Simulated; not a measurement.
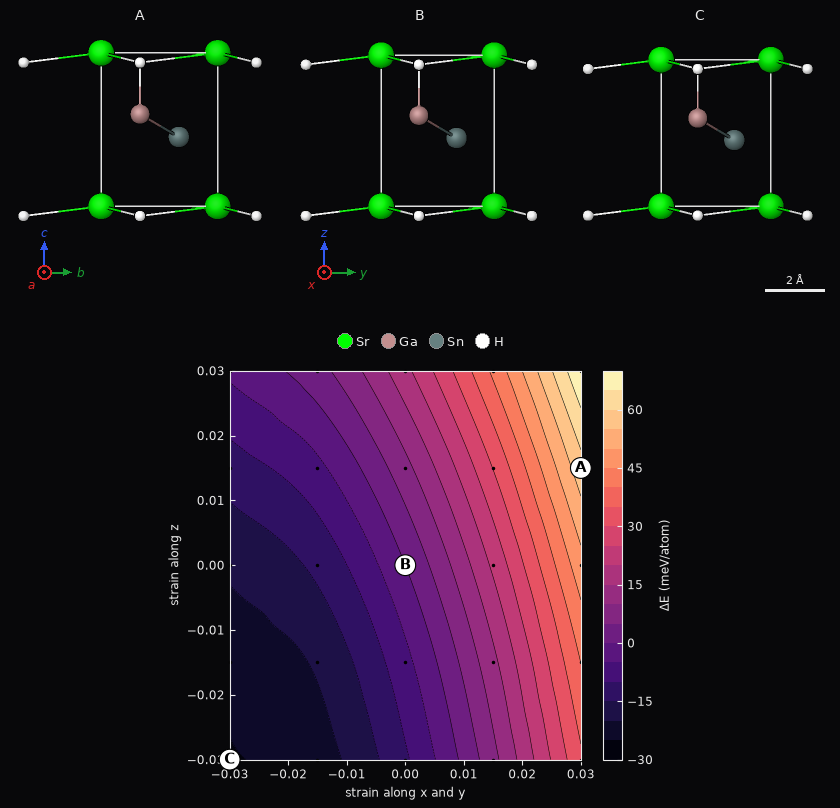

A scan of crystalline SrGaSnH (P3m1): the cell is strained equally along x and y and separately along z, with the atoms kept at their fractional coordinates. x, y and z are the Cartesian axes of the input. The map is interpolated between the computed points (dots). The lettered frames are marked on it. The picture is a ball-and-stick view of the cell of the calculation, seen along the a axis.

Level of theory: DFT LDA, scalar-relativistic, plane waves, PAW. Settings: plane-wave cutoff 420 eV; k-point mesh 12 × 12 × 8; occupations gaussian; smearing width 0.03 eV; no spin polarisation. Energies (free energies at the smearing named) are counted from the cell as listed in its source, which wasn't relaxed.

> Where is the lowest point of the map, and what else does it tell?

In pairs of (strain along x and y; strain along z): the lowest computed point lies at (−0.030, −0.030) (−25.4 meV/atom), the highest at (0.030, 0.030) (69.5 meV/atom). It lies on the edge of the grid, so the true minimum may be outside the range scanned. The pressure runs from −6.4 GPa at (0.030, 0.030) to 0.2 GPa at (−0.030, −0.030). The band gap on the mesh, 0.25 eV in the reference, closes at 5 of the 25 computed points. The frames lie at A (0.030, 0.015): 58.0 meV/atom, B (0.000, 0.000): 0.0 meV/atom, C (−0.030, −0.030): −25.4 meV/atom.

Run times: 25 of the runs behind this (LDA single point; inputs of 4 atoms) needed 30 to 46 s of wall time each (median 34 s), on one thread of Arm Neoverse V1. Launch command: `dft run input.yaml --threads 1 --pin off --max-ram 2560MiB --backend cpu --events-out ev --progress --plain --runs-dir out`. The hosts were shared, and the program was a development build.
